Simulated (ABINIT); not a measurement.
## Optical-spectrum calculation of P (part 2 of 2)

P (Cmce, 4 atoms in the cell); Kohn-Sham DFT of a periodic cell, PBE, PseudoDojo NC SR PBE v0.4.1 standard, no spin polarisation (ABINIT 10.8.3); cutoff 489.81 eV, 8×8×8 k-mesh, fermi-dirac of 0.05 eV. The structure derives from a Materials Project entry.

Geometry of the input (Å; fractional positions):
```
1.6477  -5.4650  0.0000
1.6477  5.4650  0.0000
0.0000  0.0000  4.5436
P  0.9041  0.0959  0.5888
P  0.0959  0.9041  0.4112
P  0.5959  0.4041  0.0888
P  0.4041  0.5959  0.9112
```

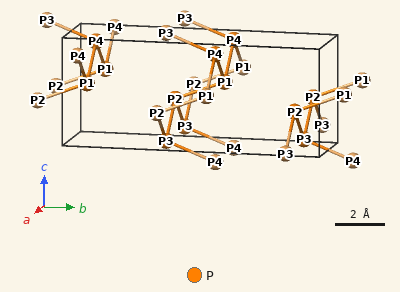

**Figure 1.** The structure as given in the input (ball-and-stick view of the cell 2 times as large as that of the calculation, set on its symmetry axes, seen slightly off an axis; neighbours outside the cell are drawn fainter; atoms are numbered from 1 in the order of the input).

## Output, continued
```
 Mean square residual over all n,k,spin=   46.981E-09; max=  27.658E-06
 reduced coordinates (array xred) for    4 atoms
       0.904143130000      0.095856870000      0.588815170000
       0.095856870000      0.904143130000      0.411184830000
       0.595856870000      0.404143130000      0.088815170000
       0.404143130000      0.595856870000      0.911184830000
 rms dE/dt=  4.1798E-02; max dE/dt=  5.0109E-02; dE/dt below (all hartree)
    1       0.036947415477     -0.036947415477      0.050108936436
    2      -0.036947415477      0.036947415477     -0.050108936436
    3      -0.036947415477      0.036947415477      0.050108936436
    4       0.036947415477     -0.036947415477     -0.050108936436

 cartesian coordinates (angstrom) at end:
    1      1.64774312410000    -4.41731490357999     2.67536156234390
    2      1.64774312410000     4.41731490357999     1.86827402765610
    3      1.64774312410000    -1.04772282152001     0.40354376734390
    4      1.64774312410000     1.04772282152001     4.14009182265610

 cartesian forces (hartree/bohr) at end:
    1     -0.00000000000000     0.00357760206649    -0.00583596696551
    2      0.00000000000000    -0.00357760206649     0.00583596696551
    3     -0.00000000000000    -0.00357760206649    -0.00583596696551
    4      0.00000000000000     0.00357760206649     0.00583596696551
 frms,max,avg= 3.9521196E-03 5.8359670E-03   0.000E+00  0.000E+00  0.000E+00 h/b

 cartesian forces (eV/Angstrom) at end:
    1     -0.00000000000000     0.18396769499104    -0.30009748729373
    2      0.00000000000000    -0.18396769499104     0.30009748729373
    3     -0.00000000000000    -0.18396769499104    -0.30009748729373
    4      0.00000000000000     0.18396769499104     0.30009748729373
 frms,max,avg= 2.0322616E-01 3.0009749E-01   0.000E+00  0.000E+00  0.000E+00 e/A
 length scales=  1.889726125908  1.889726125908  1.889726125908 bohr
              =  1.000000000000  1.000000000000  1.000000000000 angstroms
 Fermi (or HOMO) energy (hartree) =   0.19528   Average Vxc (hartree)=  -0.34436
 Eigenvalues (hartree) for nkpt= 105  k points:
 kpt#   1, nband= 14, wtk=  0.00195, kpt=  0.0000  0.0000  0.0000 (reduced coord)
  -0.38918   -0.28825   -0.16770   -0.05622    0.01093    0.01321    0.04275    0.09061
   0.09770    0.14855    0.21353    0.22929    0.26144    0.29578
      occupation numbers for kpt#   1
   2.00000    2.00000    2.00000    2.00000    2.00000    2.00000    2.00000    2.00000
   2.00000    2.00000    0.00010    0.00000    0.00000    0.00000
 prteigrs : prtvol=0 or 1, do not print more k-points.

--- !EnergyTerms
iteration_state     : {dtset: 1, }
comment             : Components of total free energy in Hartree
kinetic             :  1.00644252390462E+01
hartree             :  3.66051689898446E+00
xc                  : -8.19482157190158E+00
Ewald energy        : -2.47391988684535E+01
psp_core            :  1.16751910501026E+00
local_psp           : -1.37236938495238E+01
non_local_psp       :  4.06755103742514E+00
internal            : -2.76977020094128E+01
'-kT*entropy'       : -1.26790023075037E-05
total_energy        : -2.76977146884151E+01
total_energy_eV     : -7.53693212517445E+02
band_energy         : -1.17293922222857E+00
...

 Cartesian components of stress tensor (hartree/bohr^3)
  sigma(1 1)= -6.19269952E-05  sigma(3 2)=  0.00000000E+00
  sigma(2 2)= -6.96974893E-05  sigma(3 1)=  0.00000000E+00
  sigma(3 3)= -7.52856382E-05  sigma(2 1)=  0.00000000E+00

-Cartesian components of stress tensor (GPa)         [Pressure=  2.0292E+00 GPa]
- sigma(1 1)= -1.82195510E+00  sigma(3 2)=  0.00000000E+00
- sigma(2 2)= -2.05057093E+00  sigma(3 1)=  0.00000000E+00
- sigma(3 3)= -2.21497995E+00  sigma(2 1)=  0.00000000E+00

================================================================================
== DATASET  2 ==================================================================

--- !DatasetInfo
iteration_state: {dtset: 2, }
dimensions: {natom: 4, nkpt: 105, mband: 22, nsppol: 1, nspinor: 1, nspden: 1, mpw: 2029, }
cutoff_energies: {ecut:  18.0, pawecutdg:  -1.0, }
electrons: {nelect:   2.00000000E+01, charge:   0.00000000E+00, occopt:   3.00000000E+00, tsmear:   1.83746611E-03, }
meta: {optdriver: 0, ionmov: 0, optcell: 0, iscf: -3, paral_kgb: 0, }
...

 mkfilename : getden/=0, take file _DEN from output of DATASET   1.

 Exchange-correlation functional for the present dataset will be:
  GGA: Perdew-Burke-Ernzerhof functional - ixc=11
  J.P.Perdew, K.Burke, M.Ernzerhof, PRL 77, 3865 (1996)

 Real(R)+Recip(G) space primitive vectors, cartesian coordinates (Bohr,Bohr^-1):
 R(1)=  3.1137832-10.3274246  0.0000000  G(1)=  0.1605764 -0.0484148  0.0000000
 R(2)=  3.1137832 10.3274246  0.0000000  G(2)=  0.1605764  0.0484148  0.0000000
 R(3)=  0.0000000  0.0000000  8.5862269  G(3)=  0.0000000  0.0000000  0.1164656
 Unit cell volume ucvol=  5.5222080E+02 bohr^3
 Angles (23,13,12)=  9.00000000E+01  9.00000000E+01  1.46443224E+02 degrees

 getcut: wavevector=  0.0000  0.0000  0.0000  ngfft=  45  45  36
         ecut(hartree)=     18.000   => boxcut(ratio)=   2.13663
--------------------------------------------------------------------------------

================================================================================

--- !BeginCycle
iteration_state: {dtset: 2, }
solver: {iscf: -3, nstep: 120, nline: 4, wfoptalg: 0, }
tolerances: {tolwfr: 1.00E-12, }
...

     iter   Etot(hartree)      deltaE(h)  residm     vres2
 Non-SCF case, kpt    1 (  0.00000  0.00000  0.00000), residuals and eigenvalues=
  3.70E-13  3.96E-13  7.11E-13  2.06E-13  2.27E-13  2.09E-13  2.80E-13  9.85E-13
  6.68E-13  3.24E-13  8.54E-13  2.93E-13  6.91E-13  5.09E-13  8.20E-13  4.02E-13
  4.15E-13  8.82E-13  6.85E-12  1.02E-08  1.45E-06  7.59E-06
 -3.8918E-01 -2.8825E-01 -1.6770E-01 -5.6220E-02  1.0934E-02  1.3208E-02
  4.2753E-02  9.0611E-02  9.7704E-02  1.4855E-01  2.1353E-01  2.2929E-01
  2.6144E-01  2.9578E-01  3.9012E-01  4.2145E-01  4.4500E-01  4.6298E-01
  4.7041E-01  4.9136E-01  5.0431E-01  5.0461E-01
 prteigrs : prtvol=0 or 1, do not print more k-points.

--- !ResultsGS
iteration_state: {dtset: 2, }
comment   : Summary of ground state results
lattice_vectors:
- [  3.1137832, -10.3274246,   0.0000000, ]
- [  3.1137832,  10.3274246,   0.0000000, ]
- [  0.0000000,   0.0000000,   8.5862269, ]
lattice_lengths: [  10.78663,   10.78663,    8.58623, ]
lattice_angles: [ 90.000,  90.000, 146.443, ] # degrees, (23, 13, 12)
lattice_volume:   5.5222080E+02
convergence: {deltae:  0.000E+00, res2:  0.000E+00, residm:  9.990E-13, diffor:  0.000E+00, }
etotal    :  -2.76977147E+01
entropy   :   0.00000000E+00
fermie    :   1.95283320E-01
cartesian_stress_tensor: null
pressure_GPa: null
xred      :
- [  9.0414E-01,   9.5857E-02,   5.8882E-01,  P]
- [  9.5857E-02,   9.0414E-01,   4.1118E-01,  P]
- [  5.9586E-01,   4.0414E-01,   8.8815E-02,  P]
- [  4.0414E-01,   5.9586E-01,   9.1118E-01,  P]
cartesian_forces: null
force_length_stats: {min: null, max: null, mean: null, }
...

 Integrated electronic density in atomic spheres:
 ------------------------------------------------
 Atom  Sphere_radius  Integrated_density
    1        2.00000          2.77789734
    2        2.00000          2.77789734
    3        2.00000          2.77126078
    4        2.00000          2.77126078
================================================================================

 ----iterations are completed or convergence reached----

 Mean square residual over all n,k,spin=   49.766E-14; max=  99.904E-14
 reduced coordinates (array xred) for    4 atoms
       0.904143130000      0.095856870000      0.588815170000
       0.095856870000      0.904143130000      0.411184830000
       0.595856870000      0.404143130000      0.088815170000
       0.404143130000      0.595856870000      0.911184830000

 cartesian coordinates (angstrom) at end:
    1      1.64774312410000    -4.41731490357999     2.67536156234390
    2      1.64774312410000     4.41731490357999     1.86827402765610
    3      1.64774312410000    -1.04772282152001     0.40354376734390
    4      1.64774312410000     1.04772282152001     4.14009182265610
 length scales=  1.889726125908  1.889726125908  1.889726125908 bohr
              =  1.000000000000  1.000000000000  1.000000000000 angstroms
 Eigenvalues (hartree) for nkpt= 105  k points:
 kpt#   1, nband= 22, wtk=  0.00195, kpt=  0.0000  0.0000  0.0000 (reduced coord)
  -0.38918   -0.28825   -0.16770   -0.05622    0.01093    0.01321    0.04275    0.09061
   0.09770    0.14855    0.21353    0.22929    0.26144    0.29578    0.39012    0.42145
   0.44500    0.46298    0.47041    0.49136    0.50431    0.50461
      occupation numbers for kpt#   1
   2.00000    2.00000    2.00000    2.00000    2.00000    2.00000    2.00000    2.00000
   2.00000    2.00000    0.00010    0.00000    0.00000    0.00000    0.00000    0.00000
   0.00000    0.00000    0.00000    0.00000    0.00000    0.00000
 prteigrs : prtvol=0 or 1, do not print more k-points.

--- !EnergyTerms
iteration_state     : {dtset: 2, }
comment             : Components of total free energy in Hartree
kinetic             :  1.00644251781546E+01
hartree             :  3.66051689898446E+00
xc                  : -8.19482157190158E+00
Ewald energy        : -2.47391988684535E+01
psp_core            :  1.16751910501026E+00
local_psp           : -1.37236938495238E+01
non_local_psp       :  4.06755094335327E+00
internal            : -2.76977021643763E+01
'-kT*entropy'       : -1.26790022949031E-05
total_energy        : -2.76977148433786E+01
...

--- !EnergyTermsDC
iteration_state     : {dtset: 2, }
comment             : '"Double-counting" decomposition of free energy'
band_energy         : -1.17293921828647E+00
Ewald energy        : -2.47391988684535E+01
psp_core            :  1.16751910501026E+00
xc_dc               : -2.95308302767943E+00
internal            : -2.76977020094091E+01
'-kT*entropy'       : -1.26790022949031E-05
total_energy_dc     : -2.76977146884114E+01
...

================================================================================
== DATASET  3 ==================================================================

--- !DatasetInfo
iteration_state: {dtset: 3, }
dimensions: {natom: 4, nkpt: 105, mband: 18, nsppol: 1, nspinor: 1, nspden: 1, mpw: 2029, }
cutoff_energies: {ecut:  18.0, pawecutdg:  -1.0, }
electrons: {nelect:   2.00000000E+01, charge:   0.00000000E+00, occopt:   3.00000000E+00, tsmear:   1.83746611E-03, }
meta: {optdriver: 8, wfk_task: 7, }
...

 mkfilename : getwfk/=0, take file _WFK from output of DATASET   2.

 Exchange-correlation functional for the present dataset will be:
  GGA: Perdew-Burke-Ernzerhof functional - ixc=11
  J.P.Perdew, K.Burke, M.Ernzerhof, PRL 77, 3865 (1996)

--------------------------------------------------------------------------------

 Computation of velocity matrix elements (DDK)

 Parameters extracted from the Abinit header:
    ecut:     18.0
    nkpt:    512
    mband:   22
    nsppol:  1
    nspinor: 1
    useylm:  0
    inclvkb: 2
    bmin: 1, bmax: 22
    Computing diagonal and off-diagonal matrix elements
    Between band index bmin: 1, bmax: 22

== END DATASET(S) ==============================================================
================================================================================

 -outvars: echo values of variables after computation  --------
            acell      1.8897261259E+00  1.8897261259E+00  1.8897261259E+00 Bohr
           etotal1    -2.7697714688E+01
           etotal2    -2.7697714688E+01
           etotal3     0.0000000000E+00
            fcart1    -3.5426288672E-19  3.5776020665E-03 -5.8359669655E-03
                       7.8794375571E-19 -3.5776020665E-03  5.8359669655E-03
                      -1.1936403591E-18 -3.5776020665E-03 -5.8359669655E-03
                       7.5995949013E-19  3.5776020665E-03  5.8359669655E-03
            fcart3     0.0000000000E+00  0.0000000000E+00  0.0000000000E+00
                       0.0000000000E+00  0.0000000000E+00  0.0000000000E+00
                       0.0000000000E+00  0.0000000000E+00  0.0000000000E+00
                       0.0000000000E+00  0.0000000000E+00  0.0000000000E+00
            rprim      1.6477431241E+00 -5.4650377251E+00  0.0000000000E+00
                       1.6477431241E+00  5.4650377251E+00  0.0000000000E+00
                       0.0000000000E+00  0.0000000000E+00  4.5436355900E+00
           strten1    -6.1926995178E-05 -6.9697489286E-05 -7.5285638152E-05
                       0.0000000000E+00  0.0000000000E+00  0.0000000000E+00
           strten3     0.0000000000E+00  0.0000000000E+00  0.0000000000E+00
                       0.0000000000E+00  0.0000000000E+00  0.0000000000E+00
           xangst      1.6477431241E+00 -4.4173149036E+00  2.6753615623E+00
                       1.6477431241E+00  4.4173149036E+00  1.8682740277E+00
                       1.6477431241E+00 -1.0477228215E+00  4.0354376734E-01
                       1.6477431241E+00  1.0477228215E+00  4.1400918227E+00
             xred      9.0414313000E-01  9.5856870000E-02  5.8881517000E-01
                       9.5856870000E-02  9.0414313000E-01  4.1118483000E-01
                       5.9585687000E-01  4.0414313000E-01  8.8815170000E-02
                       4.0414313000E-01  5.9585687000E-01  9.1118483000E-01
 Calculation completed.
```

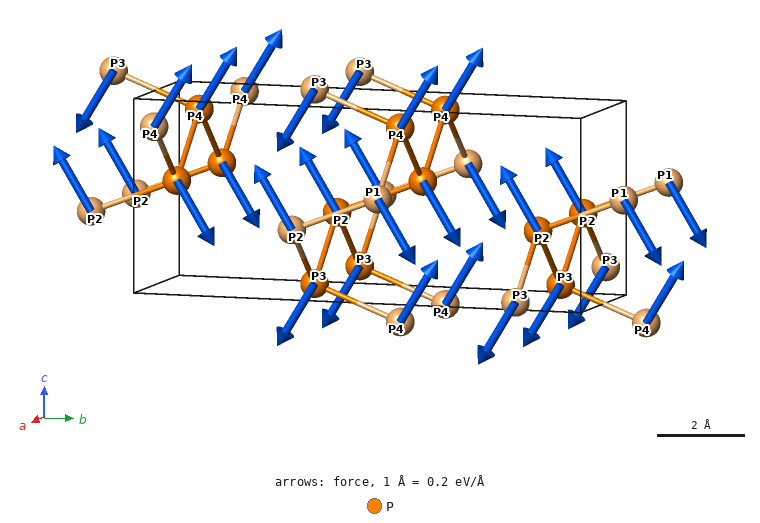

**Figure 2.** Forces on the atoms as blue arrows (ball-and-stick view of the cell 2 times as large as that of the calculation, set on its symmetry axes, seen slightly off an axis; neighbours outside the cell are drawn fainter; atoms are numbered from 1 in the order of the input). The largest act on all 4 P atoms (0.35 eV/Å). The geometry is not a stationary point of this energy.

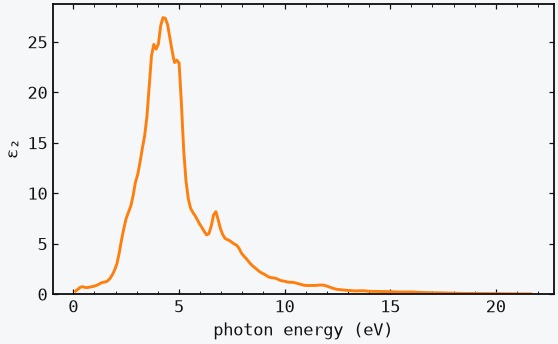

**Figure 3.** Imaginary part of the dielectric function (first component that the program prints). The highest peak, 27.4, lies at 4.25 eV.

## Summary

- outcome: converged
- space group (tolerance 0.01 Å): Cmce (64)
- electrons treated: 20
- free energy: −753.6932 eV
- Fermi energy: 5.314 eV
- gap on the k-point mesh: 0.09 eV
- pressure: 2.03 GPa
- largest force (length of the vector): 0.352 eV/Å

## Remarks

Also noted for this run: FFT mesh is not compatible with symmetries. Wavefunction symmetrization might be affected by large errors!. Points of doubt noted for this run: cutoff too low for stress; no intraband term.

Hardware: one thread of Arm Neoverse V1. The host was shared with other jobs.
